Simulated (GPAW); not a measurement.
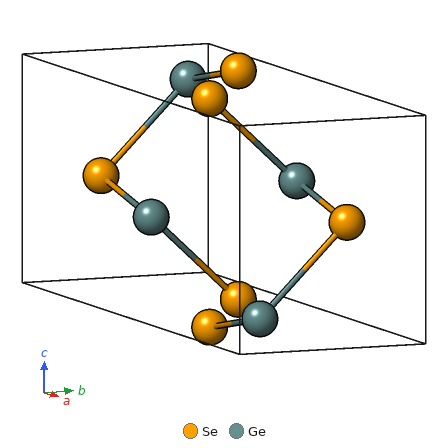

System: GeSe, space group Pnma (No. 62). The picture shows the conventional cell.

Starting cell:
```yaml
crystal:
  lattice:
    - [10.79000, 0.00000, 0.00000]
    - [0.00000, 3.82000, 0.00000]
    - [0.00000, 0.00000, 4.38000]
  atoms:
    - { symbol: Se, position: [0.14800, 0.25000, 0.50300] }
    - { symbol: Se, position: [0.85200, 0.75000, 0.49700] }
    - { symbol: Se, position: [0.35200, 0.75000, 0.00300] }
    - { symbol: Se, position: [0.64800, 0.25000, 0.99700] }
    - { symbol: Ge, position: [0.87900, 0.25000, 0.10600] }
    - { symbol: Ge, position: [0.12100, 0.75000, 0.89400] }
    - { symbol: Ge, position: [0.62100, 0.75000, 0.60600] }
    - { symbol: Ge, position: [0.37900, 0.25000, 0.39400] }
```

Computed with GPAW 26.7.0: PAW DFT in plane waves, on a grid or in atomic orbitals, no spin polarisation; energies at scaled volumes of the given cell, shape and fractions fixed, counted from the fit's minimum, third-order Birch-Murnaghan fit. Level: PBE.

k mesh 2×4×4; occupations Fermi–Dirac; smearing width 0.05 eV; potentials GPAW PAW data sets (gpaw data 1.2.1); program settings basis fd.

Predict the energy against volume. The volume takes the values 21.21, 21.66, 22.12, 22.57, 23.02, 23.47, 23.92 Å³/atom.

A third-order Birch–Murnaghan fit gives V0 = 23.72 Å³/atom, B0 = 54.6 GPa and B′ = 4.6. The energy falls from 55.55 meV/atom at volume 21.21 Å³/atom to 0.29 meV/atom at 23.92 Å³/atom.

| volume (Å³/atom) | energy (meV/atom) |
| --- | --- |
| 21.21 | 55.55 |
| 21.66 | 35.90 |
| 22.12 | 21.02 |
| 22.57 | 10.43 |
| 23.02 | 3.72 |
| 23.47 | 0.46 |
| 23.92 | 0.29 |

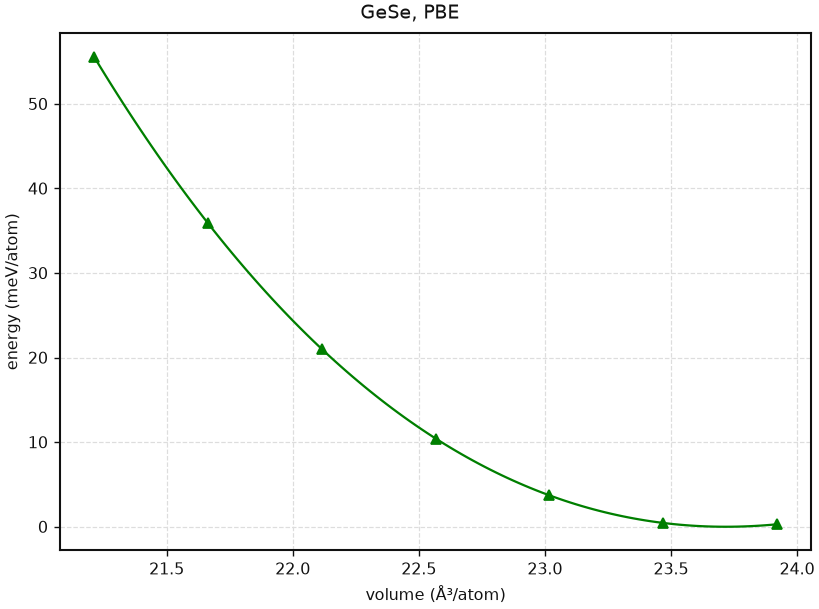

Limits of the calculation: coarse k mesh; grid eggbox errors; the atomic fractions, and in a volume scan the shape, are frozen while scaling, which makes layered, chain and framework solids too stiff.

The PBE equation of state behind this (8 atoms in its input) took 32 min of wall time on one thread of Intel Xeon Platinum 8488C (Sapphire Rapids). The host was shared, so the time is rough.
